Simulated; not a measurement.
**C$_{2}$O: density, localisation and related maps**

Input file:

```
crystal:
  lattice:
    - [3.735146206, 0.0, 0.0]
    - [0.0, 3.735146206, 0.0]
    - [0.0, 0.0, 3.735146206]
  atoms:
    - { symbol: C, position: [0.25, 0.25, 0.25] }
    - { symbol: C, position: [0.75, 0.75, 0.25] }
    - { symbol: C, position: [0.25, 0.75, 0.75] }
    - { symbol: C, position: [0.75, 0.25, 0.75] }
    - { symbol: O, position: [0.0, 0.0, 0.0] }
    - { symbol: O, position: [0.5, 0.5, 0.5] }
basis:
  ecutwfc: 420
kpoints:
  mp_grid: { grid: [10, 10, 10] }
hamiltonian:
  xc: pbesol
scf:
  occupations: { method: gaussian, width: 0.1 }
output:
  forces: true
  stress: true
  eigenvalues: true
  write_density: true
  write_potential: true
  elf: true
  volumetric_format: npy
relax:
  adjacent_minimum: "off"
  f_tol: 0.01
  max_steps: 60
  cell: { stress_tol: 0.1 }
```

Run with:

```sh
dft run input.yaml --threads 1 --pin off --max-ram 2560MiB --backend cpu --events-out ev --progress --plain --runs-dir out
```

Below, planes, directions and counts refer to the conventional cell (a = 3.74 Å, b = 3.74 Å, c = 3.74 Å, α = 90.00°, β = 90.00°, γ = 90.00°).

The fields are those of the run's last geometry, not of the input's.

Space group Pn-3m.

Method: DFT PBEsol, scalar-relativistic, plane waves, PAW.

In a PAW calculation such maps are meaningful between the atoms, not at the nuclei.

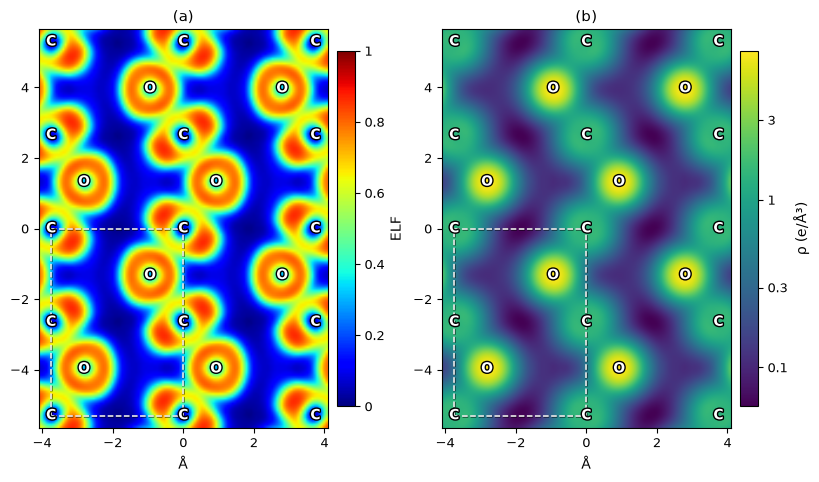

Figure 1. (a) ELF; (b) valence charge density (pseudo) on the (11̄0) plane of the conventional cell.

What does the map show?

Answer. The section cuts through C and O sites.
C–O (1.62 Å): ρ is about 1.2 e/Å³ halfway; the ELF peaks at about 0.80 in the valence shell of O, 0.5 Å from its nucleus, and drops to about 0.60 between the two atoms.
Between the atoms the lowest density in this plane is 0.06 e/Å³.

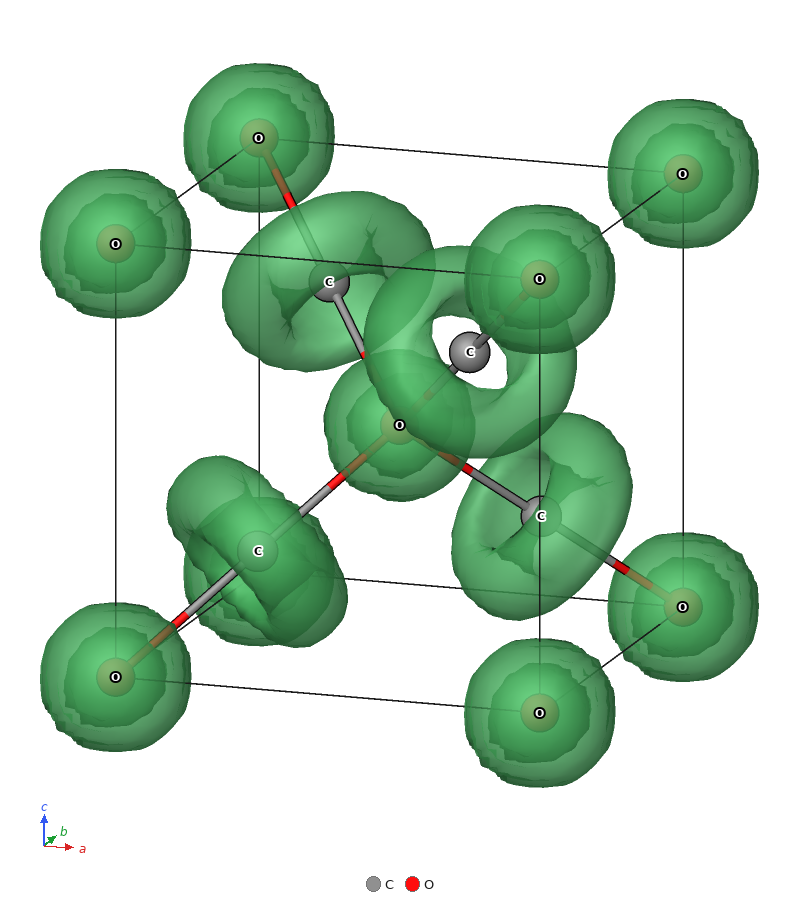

Figure 2. Isosurface of the electron localisation function at 0.75 (green), seen slightly off an axis. Core shells and regions of very low density are left out. Sticks mark near contacts.

Identify the bonds, lone pairs and shells in this picture.

Answer. At this value the surface marks out four regions wrapped around C (the valence shell of each) and two regions wrapped around O (the valence shell of each), counted in one cell of 6 atoms. Regions shared between cells count once.

Does the calculation make it a metal, or give it a gap?

Answer. It has no gap at the Fermi level at this level of theory.

The PBEsol cell relaxation behind this (6 atoms in its input) needed 16 s of wall time on one thread of Arm Neoverse V1, with a peak memory of 0.34 GiB. The host was shared with other jobs. The program was a development build.
